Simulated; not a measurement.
The coordinates of a crystal:

```cif
data_structure
_symmetry_space_group_name_H-M 'I 4/m c m'
_symmetry_Int_Tables_number 140
_cell_length_a 6.4723
_cell_length_b 6.4723
_cell_length_c 5.5890
_cell_angle_alpha 90.000
_cell_angle_beta 90.000
_cell_angle_gamma 90.000
_cell_volume 234.12
loop_
_atom_site_label
_atom_site_type_symbol
_atom_site_symmetry_multiplicity
_atom_site_Wyckoff_symbol
_atom_site_fract_x
_atom_site_fract_y
_atom_site_fract_z
_atom_site_occupancy
Co1 Co 4 a 0.00000 0.00000 0.25000 1
Sn1 Sn 8 h 0.16794 0.66794 0.00000 1
```

Q: Summarise the structure in words.

A: Formula: CoSn2. The atoms follow space group I4/mcm (No. 140); the Bravais lattice is body-centred tetragonal. Atoms per cell: 12 (4 Co, 8 Sn). With all contacts inside bonding distance counted, the coordination numbers are Co 10 and Sn 7.

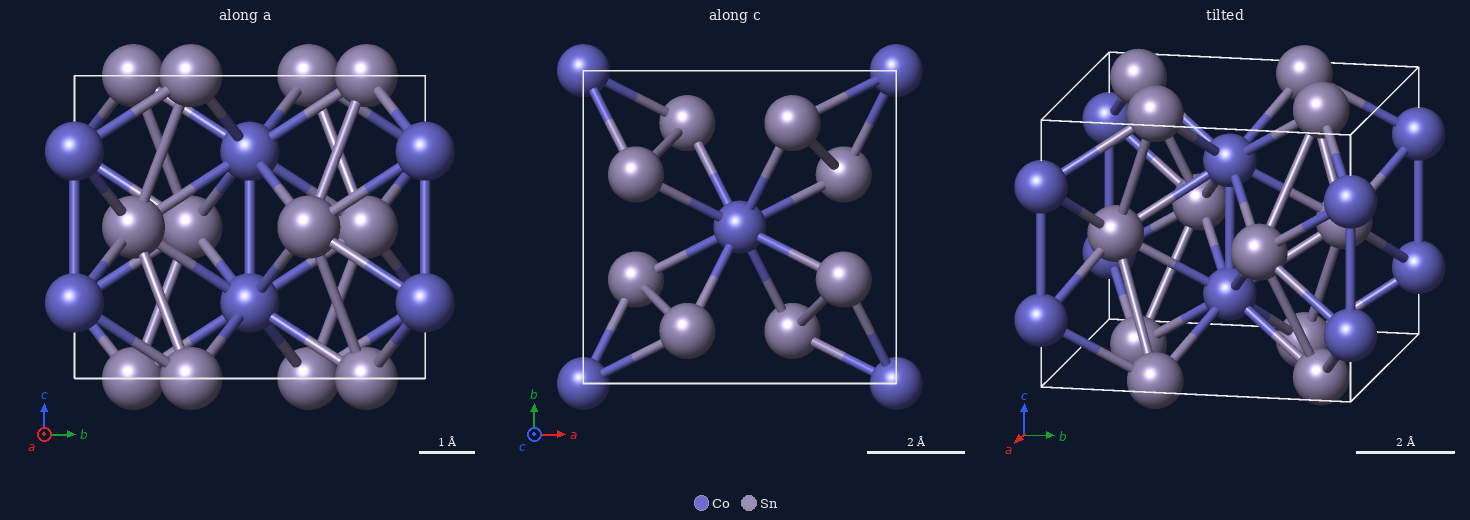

Figure: ball-and-stick view along the a axis, along the c axis and slightly off an axis. Thin lines show the conventional unit cell, with boundary atoms drawn in all their periodic places. Colours: cobalt blue, tin purple.

The structure was taken from a structure based on an entry of the Crystallography Open Database. It was relaxed at fixed volume with DFT PBEsol, scalar-relativistic, plane waves, PAW.

At this level of theory the run's own cell isn't at rest (stretched, at -9 GPa), so its distances can differ from those at equilibrium, the more so the softer the solid.

Time and hardware: the PBEsol fixed-volume relaxation behind this (6 atoms in its input) needed 60 s on one thread of Intel Xeon 6975P-C (Granite Rapids), with a peak memory of 0.6 GiB. Launch command: `dft run input.yaml --threads 1 --pin off --max-ram 2560MiB --backend cpu --events-out ev --progress --plain --runs-dir out`. The host was shared with other jobs. The program was a development build.
